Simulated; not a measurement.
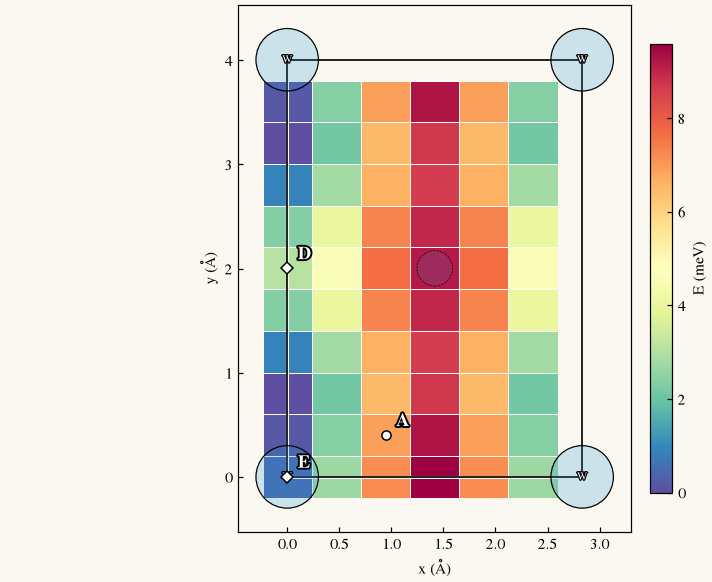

CO on a W(110) slab cut from the Fm-3m phase, its upper half relaxed before the scan (16 atoms of substrate and one adsorbate in a 2 × 2 cell). CO (O end down) is moved over the surface cell at a fixed height above a rigid substrate; the origin of the map has the adsorbate above W13; the height is held at 3.40 Å. Places are given modulo a cell vector. The map is drawn in real space over the plane of the surface. The grid has 6 × 10 points; 24 points were computed and 36 follow by symmetry. Places are given in fractions of the 1 × 1 surface cell. All energies are given in meV relative to the lowest grid point. At a fixed height the lowest place need not be the adsorption site. The runs have no spin polarisation; a magnetic state may lie lower. Level of theory: DFT PBE+D3(BJ), scalar-relativistic, plane waves, PAW. Settings: cutoff 420 eV, k-mesh 5×4×1, gaussian smearing 0.1 eV, no spin polarisation.

The picture shows one coloured cell a grid point, labelled circles for the atoms of the top layer and small ones for the second layer, the outline of one cell of the plane, lettered points.

### What kind of point is each of A, D, E: minimum, saddle, maximum or slope?

A: on a slope; D: saddle point; E: saddle point. (In these two coordinates alone; a stationary point may lie a little off the grid point.)

### Rank the lettered points by energy, lowest first.

E (0.47 meV), D (3.1 meV), A (6.9 meV).

PAW datasets: the set soft_1.

Timing: the run behind this (18 atoms in its input) took 14 min (wall time) on 4 threads of Intel Xeon 6975P-C (Granite Rapids). The command was `dft run input.yaml --threads 4 --pin off --max-ram 12288MiB --backend cpu --events-out ev --progress --plain --runs-dir out`. The host was shared, and the program was a development build.
